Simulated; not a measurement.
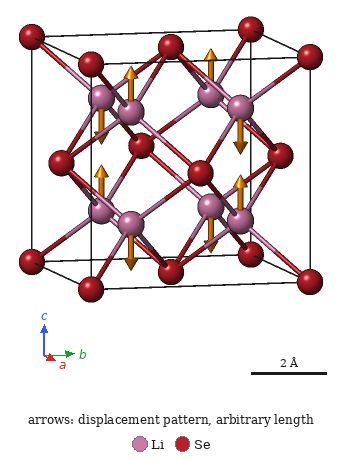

One vibrational mode of solid Li$_{2}$Se relaxed at −1 GPa at the zone centre. The orange arrows give the relative displacements of the atoms. The picture is a ball-and-stick view of the conventional cell (4 times the calculation's cell), seen slightly off an axis. Lengths and directions refer to the drawn axes.

The calculation used DFT PBE, scalar-relativistic, plane waves, PAW. (plane-wave cutoff 420 eV; k-point mesh 8 × 8 × 8; occupations fixed; target pressure -1 GPa; no spin polarisation)

Frequencies are those without the non-analytic (LO–TO) term.

### Give the symmetry, activity and frequency of this mode.

This is the T₂g mode (triply degenerate; one member of the set is drawn) at 325 cm⁻¹, the highest optical level, Raman-active by symmetry. The Se atoms stay at rest; all motion is along c; atoms of one kind move against one another, with no net shift of their sublattice.

Time and hardware: the PBE phonon run behind this needed 1.8 min of wall time on one thread (processor not recorded). Command: `dft run input.yaml --threads 1 --pin off --max-ram 1228MiB --backend cpu --events-out ev --progress --plain --runs-dir out`. The program was a development build.
